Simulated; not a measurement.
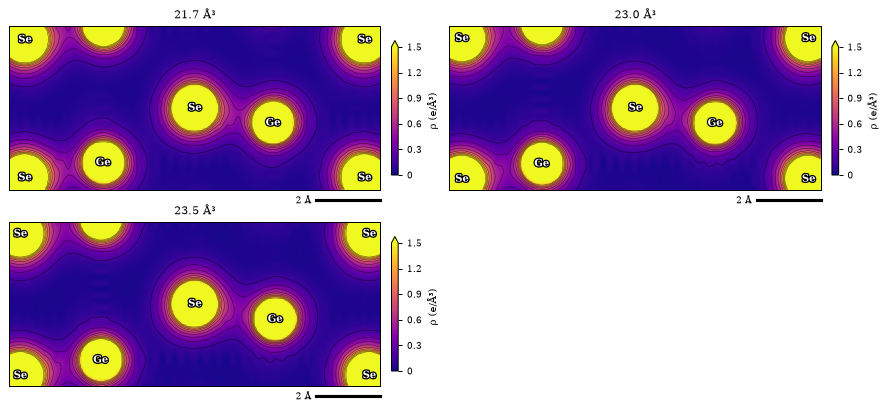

GeSe. The valence charge density (pseudo) of cells scaled evenly to different volumes (given per atom above each panel), on the (010) plane of each (indices in the axes of the cell below), at one length scale and on one colour scale.

These are results of an electronic-structure code, Kohn-Sham DFT of a periodic cell, rPW86-PBE, built-in PAW, not measurements.

In a PAW calculation such maps are meaningful between the atoms, not at the nuclei.

The largest cell:

```xyz
8
Lattice="10.9320 0.0000 0.0000 0.0000 3.8703 0.0000 0.0000 0.0000 4.4376" Properties=species:S:1:pos:R:3 pbc="T T T"
Se    1.6179    0.9676    2.2321
Se    7.0839    0.9676    4.4243
Se    3.8481    2.9027    0.0133
Se    9.3141    2.9027    2.2055
Ge    9.6092    0.9676    0.4704
Ge    4.1432    0.9676    1.7484
Ge    6.7888    2.9027    2.6892
Ge    1.3228    2.9027    3.9672
```

| volume (Å³/atom) | Ge–Se contact in the plane (Å) | ρ at its midpoint (e/Å³) | pressure (GPa) | gap on the mesh (eV) | 
| --- | --- | --- | --- | --- |
| 21.66 | 2.504 | 0.499 | 10.7 | 0.61 | 
| 22.12 | 2.521 | ? | ? | ? | 
| 23.02 | 2.555 | 0.469 | 5.9 | 0.73 | 
| 23.47 | 2.571 | 0.458 | 4.6 | 0.77 | 

### What values belong in the row with question marks?

Over the known rows ln ρ falls by 1.26 per Å of Ge–Se distance (a least-squares line), which gives 0.489 e/Å³ at 2.521 Å; the calculation gives 0.485 e/Å³. For the pressure, a straight line in volume between the neighbouring rows gives 9.1 GPa; the calculation gives 9.0. For the gap on the mesh, a straight line in volume between the neighbouring rows gives 0.65 eV; the calculation gives 0.65.

Time and hardware: 4 timed runs behind this (rPW86-PBE single point; inputs of 8 atoms) needed 19 to 22 s of wall time each, on 2 threads of Arm Neoverse V1. Launch command: `dft run input.yaml --threads 2 --pin off --max-ram 5120MiB --backend cpu --events-out ev --progress --plain --runs-dir out`. The hosts were shared, so the times are rough. The program was a development build.
